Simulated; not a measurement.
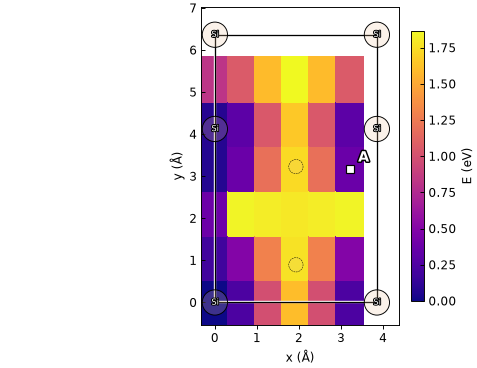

H on a Si(100) slab cut from the P6_3/mmc phase, its upper half relaxed before the scan (8 atoms of substrate and one adsorbate in a 1 × 1 cell). H is moved over the surface cell; relaxed at each place: the height of the adsorbate's atoms; substrate rigid; the origin of the map has the adsorbate above Si7. Places are given modulo a cell vector. The map is drawn in real space over the plane of the surface. The grid has 6 × 6 points; 24 points were computed and 12 follow by symmetry. Energies are in eV, from the lowest grid point. At some places the adsorbate sinks to or below the level of the top layer. The magnetic moment jumps between some neighbouring points. With one adsorbate in each 1 × 1 cell, its nearest image is 3.9 Å away, so neighbouring adsorbates interact. Level of theory: DFT PBE, scalar-relativistic, plane waves, PAW. Settings: cutoff 420 eV, k-mesh 7×4×1, gaussian smearing 0.05 eV, spin-polarised.

In the figure: one coloured cell a grid point, labelled circles for the atoms of the top layer and small ones for the second layer, the outline of one cell of the plane, the point A.

### Which way does the force act at A, and how strong is it?

A, at (5/6, 3/6) of the cell vectors, is not a stationary point. The computed force is 1.3 eV/Å in the plane, pointing up and right in the picture (components 0.9 and 0.9 eV/Å).

PAW datasets: the set soft_1.

Timing: the run behind this (9 atoms in its input) took 68 min of wall time on 2 threads of Arm Neoverse V1. Launch command: `dft run input.yaml --threads 2 --pin off --max-ram 6144MiB --backend cpu --events-out ev --progress --plain --runs-dir out`. The host was shared with other jobs. The program was a development build.
